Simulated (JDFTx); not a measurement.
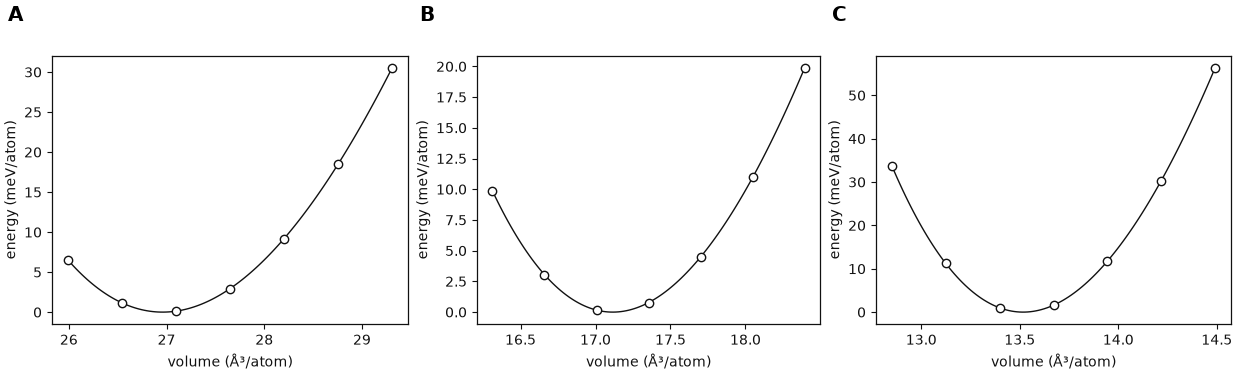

Each panel shows the energy against volume for one of these solids: PbF₂, Fm-3m (No. 225); Rh, Fm-3m (No. 225); Sn, I4_1/amd (No. 141).

Method: plane-wave DFT, no spin polarisation; energies at scaled volumes of the given cell, shape and fractions fixed, counted from the fit's minimum, third-order Birch-Murnaghan fit (JDFTx 1.7.0 (patched build)). Level: PBEsol.

Match the panels to the solids.

A is Sn (energy from 0.12 meV/atom to 30.54 meV/atom, V0 26.96 Å³/atom, B0 55.9 GPa); B is PbF₂ (energy from 0.17 meV/atom to 19.88 meV/atom, V0 17.11 Å³/atom, B0 76.6 GPa); C is Rh (energy from 0.98 meV/atom to 56.35 meV/atom, V0 13.52 Å³/atom, B0 297 GPa).

For PbF₂, limits of the calculation: spin-orbit coupling left out, heavy elements.

For Sn, limits of the calculation: the atomic fractions, and in a volume scan the shape, are frozen while scaling, which makes layered, chain and framework solids too stiff.
